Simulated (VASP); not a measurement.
## Optical-spectrum calculation of TiRh (part 1 of 3)

TiRh (P4/mmm, 2 atoms in the cell), computed with Kohn-Sham DFT of a periodic cell, AM05 with D4, VASP PAW PBE potentials, recommended, no spin polarisation (VASP 6.6.1).

The structure derives from an entry of the Crystallography Open Database.

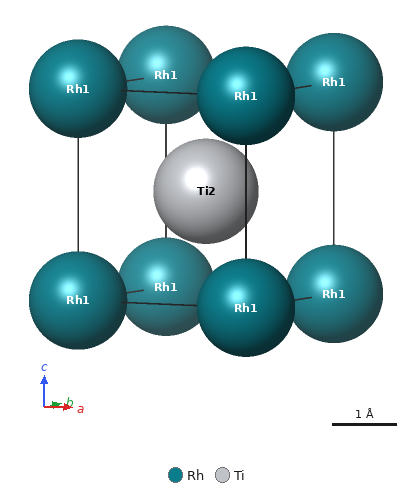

**Figure 1.** The structure as given in the input (spheres-only view of the cell of the calculation, seen at an oblique angle; atoms are numbered from 1 in the order of the input).

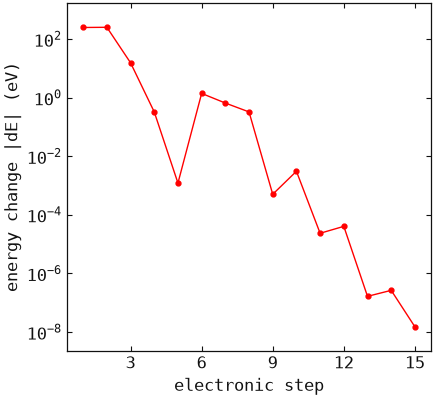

**Figure 2.** Convergence of the self-consistent field: energy change |dE| against the electronic step. It takes 15 electronic steps. The density is held fixed in the first few steps, and dE rises again when its update begins.

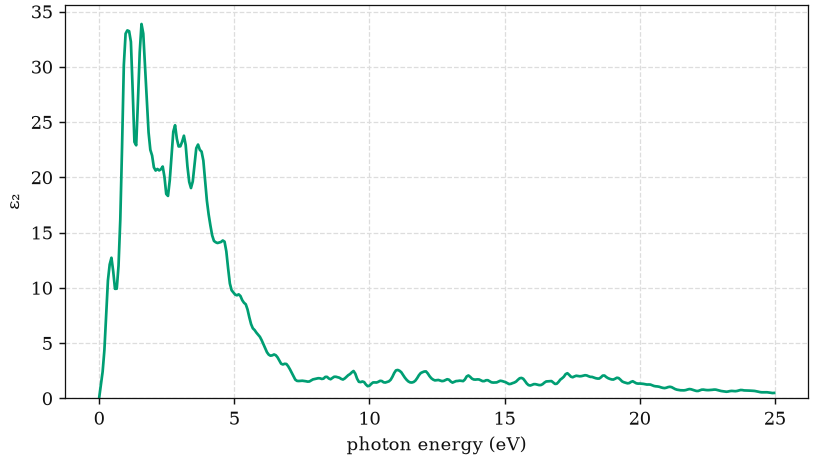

**Figure 3.** Imaginary part of the dielectric function (first component that the program prints). The highest peak, 33.9, lies at 1.57 eV.

The input and output of the run follow.

### INCAR
```
PREC = Accurate
ENCUT = 300
EDIFF = 1E-7
ISMEAR = 0
SIGMA = 0.05
LREAL = F
LASPH = F
NELM = 60
ALGO = Normal
ISIF = 2
LWAVE = F
LCHARG = F
GGA = AM
IVDW = 13
LOPTICS = T
NBANDS = 46
NEDOS = 2000
CSHIFT = 0.1
```

### KPOINTS
```
Automatic mesh
0
Gamma
  9 9 8
```

### POSCAR
```
TiRh
1.0
    2.9880000000      0.0000000000      0.0000000000
    0.0000000000      2.9880000000      0.0000000000
    0.0000000000      0.0000000000      3.3500000000
Rh Ti
1 1
Direct
    0.0000000000      0.0000000000      0.0000000000
    0.5000000000      0.5000000000      0.5000000000
```

Run as:
```bash
cat potpaw_PBE.64/Rh_pv/POTCAR potpaw_PBE.64/Ti_sv/POTCAR > POTCAR
mpirun -np 1 vasp_std > vasp.out
```

### OSZICAR
```
N       E                     dE             d eps       ncg     rms          rms(c)
DAV:   1     0.248762336115E+03    0.24876E+03   -0.71521E+03  7142   0.490E+02
DAV:   2    -0.396689331420E+01   -0.25273E+03   -0.23714E+03  7200   0.195E+02
DAV:   3    -0.194430493324E+02   -0.15476E+02   -0.15001E+02  9064   0.510E+01
DAV:   4    -0.197681719543E+02   -0.32512E+00   -0.32466E+00  7780   0.643E+00
DAV:   5    -0.197693859292E+02   -0.12140E-02   -0.12140E-02  7686   0.364E-01    0.123E+01
DAV:   6    -0.183727143400E+02    0.13967E+01   -0.64200E+00  8196   0.132E+01    0.103E+01
DAV:   7    -0.177177867778E+02    0.65493E+00   -0.97445E+00  7924   0.945E+00    0.423E+00
DAV:   8    -0.173918097089E+02    0.32598E+00   -0.83992E-01  8124   0.346E+00    0.125E+00
DAV:   9    -0.173913072126E+02    0.50250E-03   -0.28537E-02  7804   0.599E-01    0.616E-01
DAV:  10    -0.173882386296E+02    0.30686E-02   -0.14979E-02  7682   0.505E-01    0.826E-02
DAV:  11    -0.173882620811E+02   -0.23452E-04   -0.11319E-04  7824   0.686E-02    0.486E-02
DAV:  12    -0.173882216775E+02    0.40404E-04   -0.12362E-04  8064   0.319E-02    0.112E-02
DAV:  13    -0.173882218423E+02   -0.16473E-06   -0.31948E-06  7768   0.849E-03    0.450E-03
DAV:  14    -0.173882215781E+02    0.26420E-06   -0.15718E-07  7580   0.304E-03    0.175E-03
DAV:  15    -0.173882215630E+02    0.15049E-07   -0.80651E-08  6186   0.106E-03
   1 F= -.17945249E+02 E0= -.17943719E+02  d E =-.305827E-02
 imaginary and real dielectric function
```

### Parts of OUTCAR
```
PREC = Accurate
   ENCUT = 300
   EDIFF = 1E-7
   ISMEAR = 0
   LREAL = F
   LASPH = F
   NELM = 60
   ISIF = 2
   GGA = AM
   IVDW = 13

 ion  position               nearest neighbor table
   1  0.000  0.000  0.000-   2 2.70   2 2.70   2 2.70   2 2.70   2 2.70   2 2.70   2 2.70   2 2.70

   2  0.500  0.500  0.500-   1 2.70   1 2.70   1 2.70   1 2.70   1 2.70   1 2.70   1 2.70   1 2.70

  LATTYP: Found a simple tetragonal cell.
 ALAT       =     2.9880000000
 C/A-ratio  =     1.1211512718

  Lattice vectors:

 A1 = (   2.9880000000,   0.0000000000,   0.0000000000)
 A2 = (   0.0000000000,   2.9880000000,   0.0000000000)
 A3 = (   0.0000000000,   0.0000000000,   3.3500000000)

Analysis of symmetry for initial positions (statically):
=====================================================================
 Subroutine PRICEL returns:
 Original cell was already a primitive cell.

 Routine SETGRP: Setting up the symmetry group for a
 simple tetragonal supercell.

 Subroutine GETGRP returns: Found 16 space group operations
 (whereof 16 operations were pure point group operations)
 out of a pool of 16 trial point group operations.

The static configuration has the point symmetry D_4h.

Analysis of symmetry for dynamics (positions and initial velocities):
=====================================================================
 Subroutine PRICEL returns:
 Original cell was already a primitive cell.

 Routine SETGRP: Setting up the symmetry group for a
 simple tetragonal supercell.

 Subroutine GETGRP returns: Found 16 space group operations
 (whereof 16 operations were pure point group operations)
 out of a pool of 16 trial point group operations.

The dynamic configuration has the point symmetry D_4h.

 Subroutine INISYM returns: Found 16 space group operations
 (whereof 16 operations are pure point group operations),
 and found     1 'primitive' translations

----------------------------------------------------------------------------------------

                                     Primitive cell

  volume of cell :      29.9093

  direct lattice vectors                    reciprocal lattice vectors
     2.988000000  0.000000000  0.000000000     0.334672021  0.000000000  0.000000000
     0.000000000  2.988000000  0.000000000     0.000000000  0.334672021  0.000000000
     0.000000000  0.000000000  3.350000000     0.000000000  0.000000000  0.298507463

  length of vectors
     2.988000000  2.988000000  3.350000000     0.334672021  0.334672021  0.298507463

  position of ions in fractional coordinates (direct lattice)
     0.000000000  0.000000000  0.000000000
     0.500000000  0.500000000  0.500000000

  ion indices of the primitive-cell ions
   primitive index   ion index
                 1           1
                 2           2

----------------------------------------------------------------------------------------

 KPOINTS: Automatic mesh

Automatic generation of k-mesh.
 Grid dimensions read from file:
 generate k-points for:    9    9    8

 Generating k-lattice:

  Cartesian coordinates                     Fractional coordinates (reciprocal lattice)
     0.037185780  0.000000000  0.000000000     0.111111111  0.000000000  0.000000000
     0.000000000  0.037185780  0.000000000     0.000000000  0.111111111  0.000000000
     0.000000000  0.000000000  0.037313433     0.000000000  0.000000000  0.125000000

  Length of vectors
     0.037185780  0.037185780  0.037313433

  Shift w.r.t. Gamma in fractional coordinates (k-lattice)
     0.000000000  0.000000000  0.000000000

 Subroutine IBZKPT returns following result:
 ===========================================

 Found     75 irreducible k-points:

 Following reciprocal coordinates:
            Coordinates               Weight
  0.000000  0.000000  0.000000      1.000000
  0.111111  0.000000  0.000000      4.000000
  0.222222  0.000000  0.000000      4.000000
  0.333333  0.000000  0.000000      4.000000
  0.444444  0.000000  0.000000      4.000000
  0.111111  0.111111  0.000000      4.000000
  0.222222  0.111111  0.000000      8.000000
  0.333333  0.111111  0.000000      8.000000
  0.444444  0.111111  0.000000      8.000000
  0.222222  0.222222  0.000000      4.000000
  0.333333  0.222222  0.000000      8.000000
  0.444444  0.222222  0.000000      8.000000
  0.333333  0.333333  0.000000      4.000000
  0.444444  0.333333  0.000000      8.000000
  0.444444  0.444444  0.000000      4.000000
  0.000000  0.000000  0.125000      2.000000
  0.111111  0.000000  0.125000      8.000000
  0.222222  0.000000  0.125000      8.000000
  0.333333  0.000000  0.125000      8.000000
  0.444444  0.000000  0.125000      8.000000
  0.111111  0.111111  0.125000      8.000000
  0.222222  0.111111  0.125000     16.000000
  0.333333  0.111111  0.125000     16.000000
  0.444444  0.111111  0.125000     16.000000
 [... further k-points ...]
   k-points           NKPTS =     75   k-points in BZ     NKDIM =     75   number of bands    NBANDS=     46
   number of dos      NEDOS =   2000   number of ions     NIONS =      2
   total plane-waves  NPLWV =   6480
   dimension x,y,z NGX =    18 NGY =   18 NGZ =   20
   dimension x,y,z NGXF=    36 NGYF=   36 NGZF=   40
   ions per type =               1   1
   NGX,Y,Z   is equivalent  to a cutoff of  10.01, 10.01,  9.93 a.u.
   NGXF,Y,Z  is equivalent  to a cutoff of  20.03, 20.03, 19.85 a.u.
 SYSTEM =  unknown system
   PREC   = accura    normal or accurate (medium, high low for compatibility)
   ISTART =      0    job   : 0-new  1-cont  2-samecut
   ICHARG =      2    charge: 1-file 2-atom 10-const
   ISPIN  =      1    spin polarized calculation?
   LNONCOLLINEAR =      F non collinear calculations
   LSORBIT =      F    spin-orbit coupling
   LASPH  =      F    aspherical Exc in radial PAW
   ENCUT  =  300.0 eV  22.05 Ry    4.70 a.u.   4.22  4.22  4.73*2*pi/ulx,y,z
   NELM   =     60;   NELMIN=  2; NELMDL= -5     # of ELM steps
   EDIFF  = 0.1E-06   stopping-criterion for ELM
   LREAL  =      F    real-space projection
   EDIFFG = 0.1E-05   stopping-criterion for IOM
   NSW    =      0    number of steps for IOM
   IBRION =     -1    ionic relax: 0-MD 1-quasi-New 2-CG
   NFREE  =      0    steps in history (QN), initial steepest desc. (CG)
   ISIF   =      2    stress and relaxation
   ISYM   =      2    0-nonsym 1-usesym 2-fastsym
   POTIM  = 0.5000    time-step for ionic-motion
   TEBEG  =    0.0;   TEEND  =   0.0 temperature during run
   PSTRESS=    0.0 pullay stress
   NELECT =      27.0000    total number of electrons
   NUPDOWN=      -1.0000    fix difference up-down
   EMIN   =  10.00;   EMAX   =-10.00  energy-range for DOS
   EFERMI =   0.00;   METHOD = LEGACY
   ISMEAR =     0;   SIGMA  =   0.05  broadening in eV -4-tet -1-fermi 0-gaus
   EFERMI_NEDOS =   21; number of points for ismear=-14 and -15
   IALGO  =     38    algorithm
   IMIX   =      4    mixing-type and parameters
     AMIX     =   0.40;   BMIX     =  1.00
     AMIX_MAG =   1.60;   BMIX_MAG =  1.00
  volume/ion in A,a.u.               =      14.95       100.92
  Fermi-wavevector in a.u.,A,eV,Ry     =   1.582198  2.989920 34.060139  2.503350
  Thomas-Fermi vector in A             =   2.682157
   LORBIT       =      0    0 simple, 1 ext, 2 COOP (PROOUT), +10 PAW based schemes
   GGA     = AM    functional components
   LHFCALC =     F    Hartree Fock is set to
   AEXX    =    0.0000 exact exchange contribution
   IVDW    =    13    specifies the selected vdW correction
   VDW_S6         =  1.00000000  s6, scaling of the dipole-dipole dispersion
   VDW_S8         =  1.71885838  s8, scaling of the dipole-quadrupole dispersion
   VDW_A1         =  0.47901431  a1, scaling of the critical radii
   VDW_A2         =  5.96771581  a2, offset of the critical radii
   VDW_S9         =  1.00000000  s9, scaling of the three-body dispersion
   VDW_RADIUS     = 31.75063494  two-body interaction cutoff (in Angstroms)
   VDW_CNRADIUS   = 15.87531747  CN, coordination number cutoff (in Angstroms)
   LEPSILON=     F    determine dielectric tensor
   LRPA    =     F    only Hartree local field effects (RPA)
 non-spin polarized calculation
 Gauss-broadening in eV      SIGMA  =   0.05
  energy-cutoff  :      300.00
  volume of cell :       29.91
 maximum number of plane-waves:       377
 NGX is ok and might be reduce to    18
   NGX =  9   NGY =  9   NGZ =  9

 number of electron      27.0000005 magnetization

 Free energy of the ion-electron system (eV)
  ---------------------------------------------------
  ext. energy  EPLUGINS =         0.00000000
  ---------------------------------------------------
  free energy    TOTEN  =       -17.38822156 eV

  energy without entropy =      -17.38516330  energy(sigma->0) =      -17.38669243

 E-fermi :  10.5800     XC(G=0): -13.0226     alpha+bet :-18.0276

 val. band max:       10.5701757750   @ k =   0.1111   0.1111   0.2500
 cond. band min:      10.5807831123   @ k =   0.1111   0.1111   0.3750
 fundamental gap:      0.0106073373
 Fermi energy:        10.5799896039

 k-point     1 :       0.0000    0.0000    0.0000
  band No.  band energies     occupation
      1     -46.5254      2.00000
      2     -36.0585      2.00000
      3     -36.0539      2.00000
      4     -36.0539      2.00000
      5     -22.9030      2.00000
      6     -22.8051      2.00000
      7     -22.8051      2.00000
      8       3.1658      2.00000
      9       5.4033      2.00000
     10       5.5096      2.00000
     11       8.1772      2.00000
     12       8.1772      2.00000
     13       8.8429      2.00000
     14      10.9000      0.00000
     15      11.8066      0.00000
     16      13.1094      0.00000
     17      13.2188      0.00000
     18      13.2188      0.00000
     19      17.0601      0.00000
     20      20.4363      0.00000
     21      20.4363      0.00000
     22      25.5278      0.00000
     23      27.0539      0.00000
     24      28.2142      0.00000
     25      29.1136      0.00000

 k-point     2 :       0.1111    0.0000    0.0000
  band No.  band energies     occupation
      1     -46.5219      2.00000
      2     -36.0687      2.00000
      3     -36.0566      2.00000
      4     -36.0523      2.00000
      5     -22.9010      2.00000
      6     -22.8400      2.00000
      7     -22.8028      2.00000
      8       3.4259      2.00000
      9       5.5389      2.00000
     10       5.6744      2.00000
     11       8.0992      2.00000
     12       8.2498      2.00000
     13       8.7589      2.00000
     14      10.9311      0.00000
     15      11.7189      0.00000
     16      12.6440      0.00000
     17      12.8044      0.00000
     18      13.1107      0.00000
     19      17.9316      0.00000
     20      19.3986      0.00000
     21      21.0665      0.00000
     22      25.4590      0.00000
     23      27.3823      0.00000
     24      28.1685      0.00000
     25      28.7050      0.00000

 k-point     3 :       0.2222    0.0000    0.0000
  band No.  band energies     occupation
      1     -46.5136      2.00000
      2     -36.1060      2.00000
      3     -36.0518      2.00000
      4     -36.0484      2.00000
      5     -22.9295      2.00000
      6     -22.8977      2.00000
      7     -22.7981      2.00000
      8       4.1494      2.00000
      9       5.8755      2.00000
     10       6.1561      2.00000
     11       7.9104      2.00000
     12       8.4479      2.00000
     13       8.5536      2.00000
     14      10.7535      0.00000
     15      11.6653      0.00000
     16      11.7168      0.00000
     17      12.1611      0.00000
     18      12.8220      0.00000
     19      17.3406      0.00000
     20      19.7890      0.00000
     21      22.6684      0.00000
     22      25.2694      0.00000
     23      27.3679      0.00000
     24      28.1086      0.00000
     25      28.2133      0.00000

 k-point     4 :       0.3333    0.0000    0.0000
  band No.  band energies     occupation
      1     -46.5040      2.00000
      2     -36.1482      2.00000
      3     -36.0464      2.00000
      4     -36.0440      2.00000
      5     -23.0299      2.00000
      6     -22.8935      2.00000
      7     -22.7924      2.00000
      8       5.1327      2.00000
      9       6.3402      2.00000
     10       6.7823      2.00000
     11       7.7117      2.00000
     12       8.3328      2.00000
     13       8.7081      2.00000
     14      10.2096      2.00000
     15      10.8758      0.00000
     16      11.5677      0.00000
     17      11.8942      0.00000
     18      12.4601      0.00000
     19      15.4176      0.00000
     20      22.0054      0.00000
     21      24.8021      0.00000
     22      25.1043      0.00000
     23      26.5607      0.00000
     24      27.7414      0.00000
     25      28.1981      0.00000

 k-point     5 :       0.4444    0.0000    0.0000
  band No.  band energies     occupation
      1     -46.4977      2.00000
      2     -36.1755      2.00000
      3     -36.0428      2.00000
      4     -36.0411      2.00000
      5     -23.0950      2.00000
      6     -22.8911      2.00000
      7     -22.7886      2.00000
      8       5.9092      2.00000
      9       6.7710      2.00000
     10       7.2701      2.00000
     11       7.5906      2.00000
     12       8.1952      2.00000
     13       8.9071      2.00000
     14       9.7169      2.00000
     15      10.4501      1.99976
     16      11.2311      0.00000
     17      11.8024      0.00000
     18      12.1951      0.00000
     19      14.3780      0.00000
     20      24.2763      0.00000
     21      25.2397      0.00000
     22      25.8907      0.00000
     23      26.7933      0.00000
     24      27.0773      0.00000
     25      27.3687      0.00000

 [... the levels of 18 k-points are left out ...]

 k-point    24 :       0.4444    0.1111    0.1250
  band No.  band energies     occupation
      1     -46.4926      2.00000
      2     -36.1761      2.00000
      3     -36.0566      2.00000
      4     -36.0474      2.00000
      5     -23.0844      2.00000
      6     -22.8981      2.00000
      7     -22.8185      2.00000
      8       6.0850      2.00000
      9       6.6649      2.00000
     10       6.9025      2.00000
     11       7.4993      2.00000
     12       8.1818      2.00000
     13       8.6141      2.00000
     14      10.3651      2.00000
     15      10.8139      0.00000
     16      11.3575      0.00000
     17      12.2768      0.00000
     18      12.6309      0.00000
     19      14.4825      0.00000
     20      22.1982      0.00000
     21      23.9230      0.00000
     22      24.7164      0.00000
     23      25.9272      0.00000
     24      27.4989      0.00000
     25      28.7875      0.00000

 [... further k-points ...]

 [bands above 25 left out]

------------------------ aborting loop because EDIFF is reached ----------------------------------------

  DFT-D4 for vdW energy calculation
```

Run time: the VASP run behind this (2 atoms in its input) needed 44 s of wall time on one MPI rank of Intel Xeon Platinum 8488C (Sapphire Rapids). The host was shared with other jobs.
